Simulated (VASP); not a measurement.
**Y: 7 runs along one coordinate**

System: Y (Fm-3m, 1 atom in the cell).
Method: Kohn-Sham DFT of a periodic cell, PBE, VASP PAW PBE potentials, recommended, no spin polarisation (VASP 6.6.1).

The 7 runs differ only in the geometry, by an even scaling of the cell at fixed fractional positions. The structure derives from a Materials Project entry.

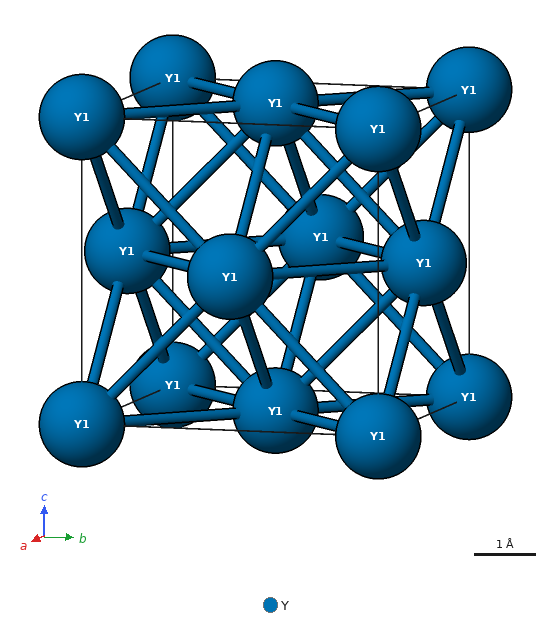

Figure 1. The structure of run 4 (ball-and-stick view of the cell 4 times as large as that of the calculation, set on its symmetry axes, seen slightly off an axis; atoms are numbered from 1 in the order of the input).

## INCAR of run 4
```
PREC = Accurate
ENCUT = 520
EDIFF = 1E-7
ISMEAR = -1
SIGMA = 0.05
LREAL = F
LASPH = T
NELM = 60
ALGO = Normal
ISIF = 2
LWAVE = F
LCHARG = F
GGA = PE
NBANDS = 12
```

## KPOINTS of run 4
```
regular mesh
0
Gamma
  9 9 9
```

## POSCAR of run 4
```
Y
1.0
    0.0000000000      2.5519910612      2.5519910612
    2.5519910612      0.0000000000      2.5519910612
    2.5519910612      2.5519910612      0.0000000000
Y
1
Direct
    0.0000000000      0.0000000000      0.0000000000
```

Command:
```bash
cat potpaw_PBE.64/Y_sv/POTCAR > POTCAR
mpirun -np 1 vasp_std > vasp.out
```

Lattice vectors (Å) and fractional positions of run 4:
```
   0.000000    2.551991    2.551991
   2.551991    0.000000    2.551991
   2.551991    2.551991    0.000000
Y   0.000000  0.000000  0.000000
```

Run 3 has the same physical settings and fractional positions; its lattice vectors (Å) are:
```
   0.000000    2.534863    2.534863
   2.534863    0.000000    2.534863
   2.534863    2.534863    0.000000
```

## Results, with one run withheld

| run | volume per atom (Å³) | free energy per atom, from the lowest run given (meV) | pressure (GPa) |
| --- | --- | --- | --- |
| 1 | 31.246 | 4.52 | 1.53 |
| 2 | 31.911 | 0.00 | 0.64 |
| 3 | 32.576 | ? | ? |
| 4 | 33.240 | 1.28 | −0.92 |
| 5 | 33.905 | 6.54 | −1.62 |
| 6 | 34.570 | 14.57 | −2.30 |
| 7 | 35.235 | 25.15 | −2.85 |

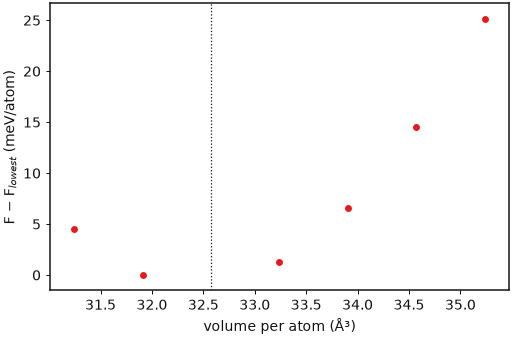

Figure 2. Free energy per atom of the runs given; the dotted line marks run 3.

Fit the runs given and predict run 3.

A cubic polynomial in V^(−2/3) (the Birch–Murnaghan form), fitted to the 6 runs given, misses them by under 0.01 meV per atom. With x = V^(−2/3) − 0.09661 Å⁻², it reads F = 1.6435 − 3173.7 x + 9.4069e+05 x² − 4.778e+06 x³ (meV per atom). At run 3 it gives −0.99 meV per atom, and the run itself gives −0.99. The slope of the fit gives a pressure −dF/dV of −0.17 GPa there, and the run prints −0.17 GPa. The fit has its minimum at 32.437 Å³ per atom, where V d²F/dV² gives 38.9 GPa: the bulk modulus at this level, since symmetry fixes the shape and the positions.

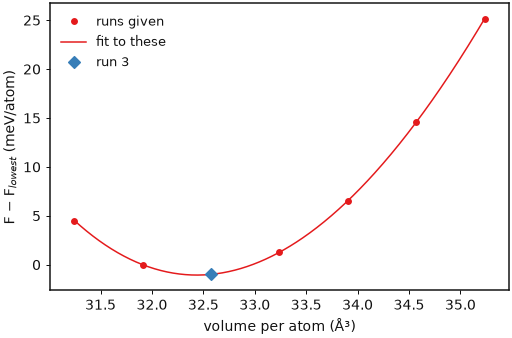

Figure 3. The fit and the withheld run.

## OSZICAR and lines of OUTCAR (run 3)
```
N       E                     dE             d eps       ncg     rms          rms(c)
DAV:   1     0.249688686729E+02    0.24969E+02   -0.54697E+03   840   0.819E+02
DAV:   2    -0.528408226002E+01   -0.30253E+02   -0.29403E+02  1024   0.165E+02
DAV:   3    -0.657004036758E+01   -0.12860E+01   -0.12690E+01  1184   0.219E+01
DAV:   4    -0.660241519827E+01   -0.32375E-01   -0.32363E-01   944   0.327E+00
DAV:   5    -0.660293490394E+01   -0.51971E-03   -0.51969E-03  1148   0.347E-01    0.223E+01
DAV:   6    -0.644434079496E+01    0.15859E+00   -0.19333E-01   892   0.293E+00    0.138E+01
DAV:   7    -0.641824358720E+01    0.26097E-01   -0.28912E-01   988   0.358E+00    0.112E+00
DAV:   8    -0.641411772630E+01    0.41259E-02   -0.38870E-02   968   0.150E+00    0.180E-01
DAV:   9    -0.641399596092E+01    0.12177E-03   -0.83680E-04  1008   0.245E-01    0.907E-02
DAV:  10    -0.641396793240E+01    0.28029E-04   -0.13593E-04   952   0.994E-02    0.284E-02
DAV:  11    -0.641397032025E+01   -0.23879E-05   -0.17252E-05   952   0.337E-02    0.168E-02
DAV:  12    -0.641396952161E+01    0.79864E-06   -0.11922E-06   960   0.984E-03    0.638E-03
DAV:  13    -0.641396919914E+01    0.32246E-06   -0.25042E-07   960   0.357E-03    0.452E-04
DAV:  14    -0.641396917930E+01    0.19841E-07   -0.99270E-09   524   0.746E-04
   1 F= -.64139692E+01 E0= -.64070013E+01  d E =-.139358E-01
[... from OUTCAR:]
  free energy    TOTEN  =        -6.41396918 eV
  energy without entropy =       -6.40003339  energy(sigma->0) =       -6.40700128
 E-fermi :   3.1240     XC(G=0):  -9.4566     alpha+bet : -9.3713
  free  energy   TOTEN  =        -6.4139691793 eV
  energy  without entropy=       -6.4000333903  energy(sigma->0) =       -6.40700128
```

Wall-clock times: PBE single point, 9.3 s; PBE equation of state (5 runs), 10 to 13 s each. They ran on one MPI rank of Intel Xeon Platinum 8559C (Emerald Rapids). This isn't a like-for-like benchmark. The hosts were shared, so the times are rough.
